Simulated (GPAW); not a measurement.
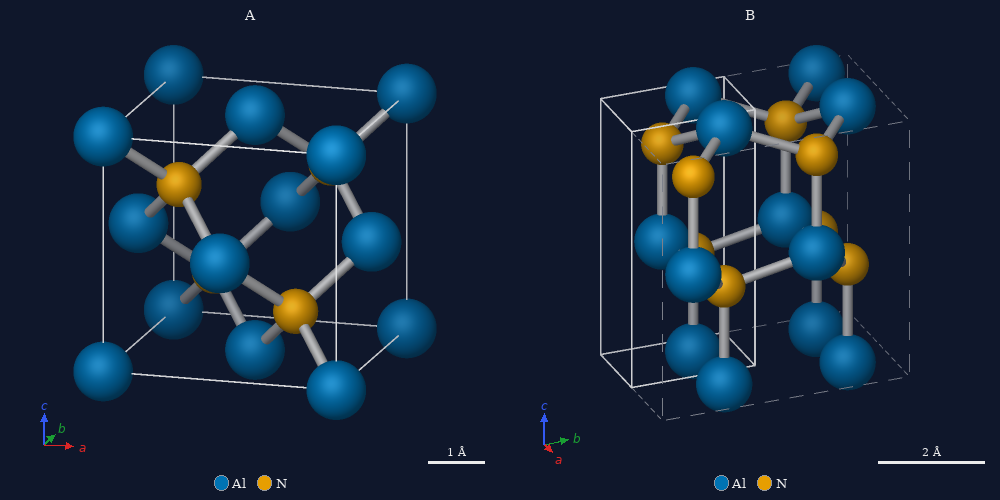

Two structures of AlN, each relaxed (cell and atoms) at zero pressure; conventional cells in solid outline, small ones repeated, each panel with its own scale. Alike in all runs: GPAW 26.7.0; functional PBEsol; dispersion D3(BJ); potentials PAW data sets generated in the run's folder for this functional; cutoff 800 eV; occupations fermi-dirac, width 0.05 eV; no spin polarisation; no spin-orbit coupling.

**Name the structure in each panel.**

A: zinc blende type, F-43m; B: wurtzite, P6₃mc.

**Which of these is lowest in energy, and how far above it do the others lie?**

B, then A (+22 meV/atom), static energies at zero smearing.

**Collect the results in a table.**

| panel | space group | E − E(lowest) (meV/atom) | volume (Å³/atom) | gap (eV) |
| --- | --- | --- | --- | --- |
| B | P6₃mc | 0 | 10.3 | 4.23 |
| A | F-43m | 22 | 10.4 | 3.18 |

The starts are database entries or structure types tried for this composition, and the most stable form need not be among them. Approximate functionals can misorder forms that lie within a few tens of meV/atom, as they do the rutile and anatase forms of TiO₂. Gaps are the least found among the computed k-points; where the band edges lie elsewhere, the true gap is smaller, at times by an eV.

Caveat: the grids may change between steps; semilocal functionals give gaps below the measured ones.

Timing: of two timed runs behind this (PBEsol+D3(BJ) cell relaxation; inputs of 2 to 4 atoms), the shorter took 31 s of wall time and the longer 50 s, on one thread of Arm Neoverse V2 or Intel Xeon 6975P-C (Granite Rapids). The hosts were shared with other jobs, which can slow a run.
